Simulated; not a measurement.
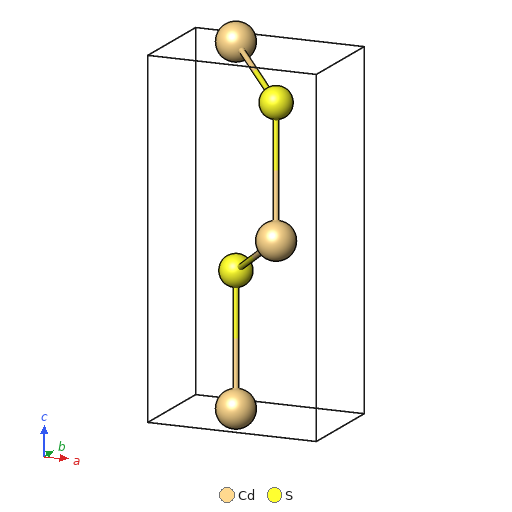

System: CdS, space group P6_3mc (No. 186). The picture shows the cell.

Input of the run:
```
crystal:
  lattice:
    - [4.1965685436, 0.0, 0.0]
    - [-2.0982842718, 3.6343349675, 0.0]
    - [0.0, 0.0, 6.8282833047]
  atoms:
    - { symbol: Cd, position: [0.3333333333, 0.6666666667, 0.0041860677] }
    - { symbol: Cd, position: [0.6666666667, 0.3333333333, 0.5041860677] }
    - { symbol: S, position: [0.3333333333, 0.6666666667, 0.3808139223] }
    - { symbol: S, position: [0.6666666667, 0.3333333333, 0.8808139223] }
basis:
  ecutwfc: 420
kpoints:
  mp_grid: { grid: [12, 12, 4] }
hamiltonian:
  xc: pbe
scf:
  occupations: { method: fixed }
output:
  forces: true
  stress: true
  eigenvalues: true
  polarization: {}
elastic:
  mode: relaxed_ion
  stencil: two_point
```

Run as:
```bash
dft run input.yaml --threads 1 --pin off --max-ram 2560MiB --backend cpu --events-out ev --progress --plain --runs-dir out
```

Computed with an electronic-structure code: proper piezoelectric stress tensor of an insulator from Berry phases at small strains, Voigt columns xx yy zz yz xz xy, Cartesian axes of the cell vectors; plane waves with PAW datasets, Γ-centred k mesh. Level: PBE, no spin polarisation.

- wave cutoff: 420 eV
- k mesh: 12×12×4
- occupations: fixed
- pressure: 0 GPa
- ions: relaxed
- strain amplitude: 0.002

What does the calculation give for the piezoelectric tensor e in Voigt notation?

The largest component is e33 = 0.313 C/m². Five components exceed 1 % of the largest: e15 = −0.130, e24 = −0.130, e31 = −0.178, e32 = −0.178, e33 = 0.313 C/m².

|  | xx | yy | zz | yz | xz | xy |
| --- | --- | --- | --- | --- | --- | --- |
| x | 0.000 | 0.000 | 0.000 | 0.000 | −0.130 | 0.000 |
| y | 0.000 | 0.000 | 0.000 | −0.130 | 0.000 | 0.000 |
| z | −0.178 | −0.178 | 0.313 | 0.000 | 0.000 | 0.000 |

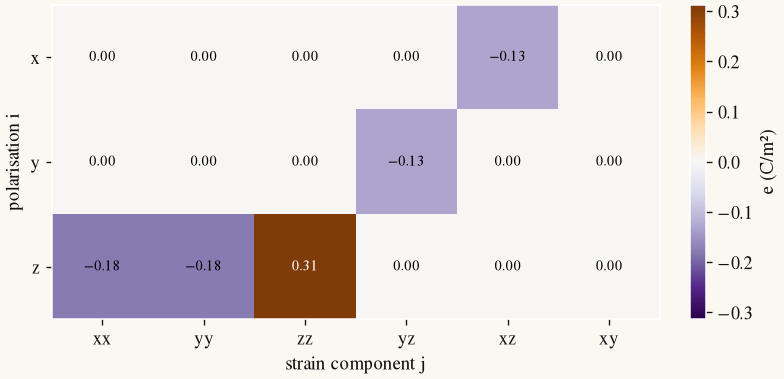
